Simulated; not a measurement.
The coordinates of a crystal:

```cif
data_structure
_symmetry_space_group_name_H-M 'P 1'
_symmetry_Int_Tables_number 1
_cell_length_a 4.6792
_cell_length_b 4.6792
_cell_length_c 6.9482
_cell_angle_alpha 90.000
_cell_angle_beta 90.000
_cell_angle_gamma 90.000
_cell_volume 152.13
loop_
_atom_site_label
_atom_site_type_symbol
_atom_site_fract_x
_atom_site_fract_y
_atom_site_fract_z
_atom_site_occupancy
Cd1 Cd 0.00000 0.00000 0.00000 1
Te1 Te 0.50000 0.00000 0.25000 1
Cd2 Cd 0.50000 0.50000 0.50000 1
Te2 Te 0.00000 0.50000 0.75000 1
```

**Interpret the file: composition, symmetry and coordination.**

The material is CdTe. It is body-centred tetragonal, space group I-4m2 (No. 119). Content of the cell: 2 Cd, 2 Te (Z = 2). Each Cd has four Te in a tetrahedral arrangement at 2.91 Å. Each Te has four Cd in a tetrahedral arrangement at 2.91 Å. The bonds build a three-dimensional framework.

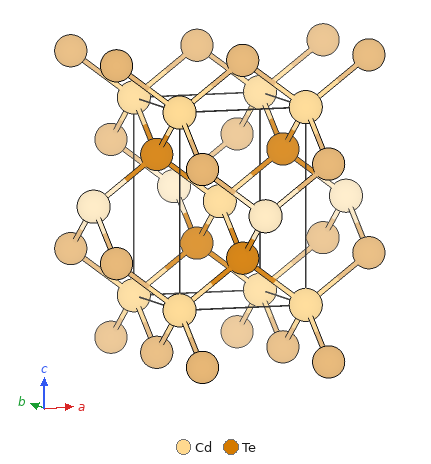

Ball-and-stick model, viewed slightly off an axis. One conventional unit cell is outlined, and atoms on its boundary appear in each equivalent place. Periodic images bonded to atoms of the box are shown as well, in fainter colours.

The cell started as a structure as deposited in the Crystallography Open Database. The cell was then strained or its atoms displaced on purpose. It went into a calculation with the program.

The PBE single point behind this (2 atoms in its input) took 17 s on one thread of Intel Xeon Platinum 8175M (Skylake/Cascade Lake), with a peak memory of 0.51 GiB. Launch command: `dft run input.yaml --threads 1 --pin off --max-ram 2560MiB --backend cpu --events-out ev --progress --plain --runs-dir out`. The host was shared with other jobs. The program was a development build.
